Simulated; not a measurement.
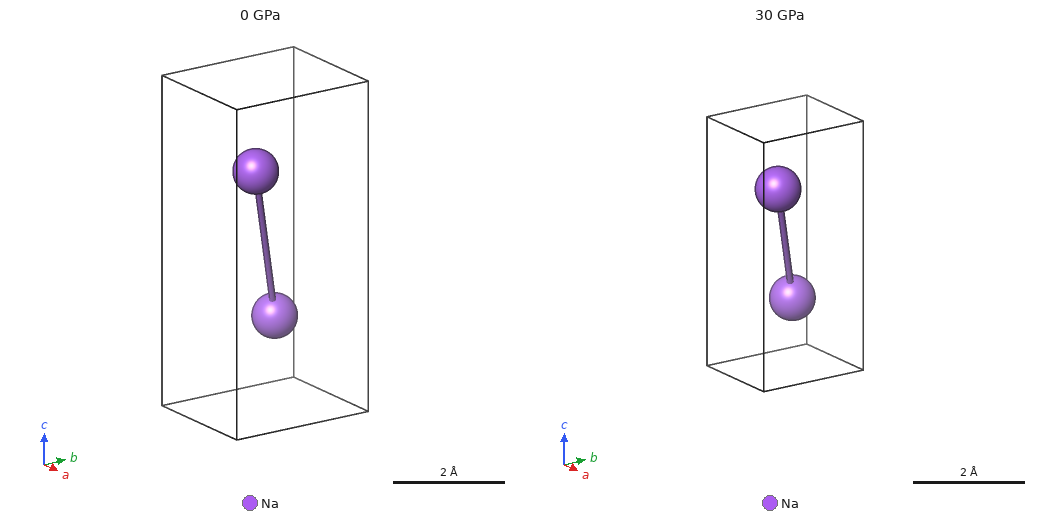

Na, hexagonal close-packed (Mg type), space group P6₃/mmc (No. 194), relaxed (cell and atoms) under a series of hydrostatic pressures; the conventional cell is drawn at the lowest and the highest, to one scale (sticks follow a distance rule). The start was a measured structure from the Crystallography Open Database. This isn't the form of Na at room conditions, which is bcc.

Alike in all runs: unnamed code; functional r2SCAN; potentials built-in PAW; cutoff 500 eV; k mesh 8 × 8 × 5 on the run's cell of 2 atoms; occupations fermi-dirac, width 0.05 eV; no spin polarisation; no spin-orbit coupling.

| pressure (GPa) | volume (Å³/atom) | a (Å) | c (Å) |
| --- | --- | --- | --- |
| 0.0 | 37.767 | 3.788 | 6.079 |
| 2.0 | 31.344 | 3.556 | 5.724 |
| 5.0 | ? | ? | ? |
| 10.0 | 22.629 | 3.191 | 5.132 |
| 20.0 | 18.582 | 2.992 | 4.795 |
| 30.0 | 16.352 | 2.871 | 4.582 |

What equation of state do the given rows imply, and what volume does it predict for the missing row?

Answer. The fit gives V0 = 37.90 Å³/atom, B0 = 7.2 GPa and B0′ = 3.8, which puts the volume at 5.0 GPa at 26.67 Å³/atom. The run gave volume 26.708 Å³/atom; a 3.371 Å; c 5.427 Å.

Which axis yields most up to 30 GPa?

Answer. The axes shrink nearly alike: a −24.2 %, c −24.6 %, against −56.7 % in volume.

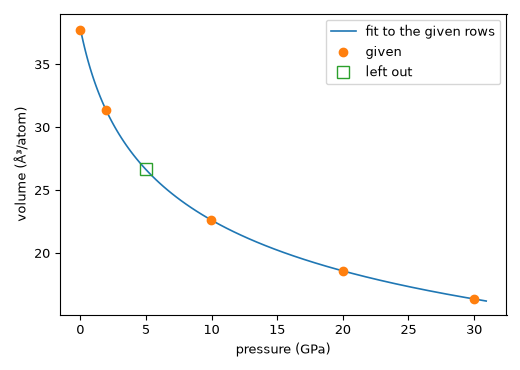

Volume against pressure, with the fit. The structure was kept in its own symmetry, so a change to another phase within this range wouldn't be seen.

Caveat: the plane-wave basis is chosen anew once the cell has moved, so the energies of steps on either side of that aren't comparable; the PAW data sets were made with another functional, which shifts forces and pressure a little.

Run times: 6 timed runs behind this (r2SCAN cell relaxation; inputs of 2 atoms) needed 9.9 to 25 s of wall time each (median 16 s), on 2 threads of Arm Neoverse V1. Launch command: `dft run input.yaml --threads 2 --pin off --max-ram 5632MiB --backend cpu --events-out ev --progress --plain --runs-dir out`. The hosts were shared with other jobs. The program was a development build.
